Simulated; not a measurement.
One cell, run at 4 values of the density cutoff.
Cu (I4/mmm, 1 atom in the cell); the program, DFT r2SCAN, scalar-relativistic, plane waves, PAW; cutoff 500 eV, 20×20×20 k-mesh, Gaussian smearing of 0.1 eV.
ΔE is the free energy less its value at the largest setting, 4500 eV.
Values: 1000 eV, 1500 eV, 2000 eV and 4500 eV.

Question: How do the results converge (to 1 meV/atom)?

Answer: The free energy is within 1 meV/atom of the largest setting's value from 1500 eV on. It is off by −2.8 meV/atom at 1000 eV.

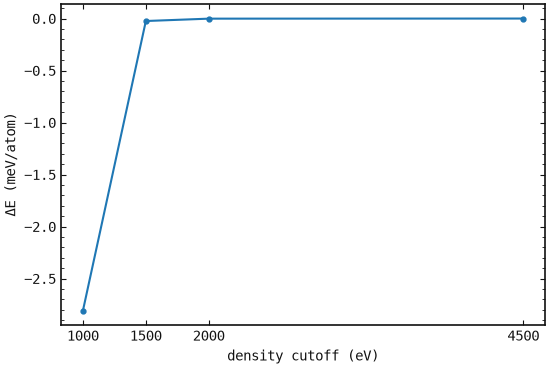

Time and hardware: 4 timed runs behind this (r2SCAN single point) took 4.6 to 13 s of wall time each, on one thread of AMD EPYC 9R45 (Zen 5) or Arm Neoverse V2. The hosts were shared, so the times are rough. The program was a development build.
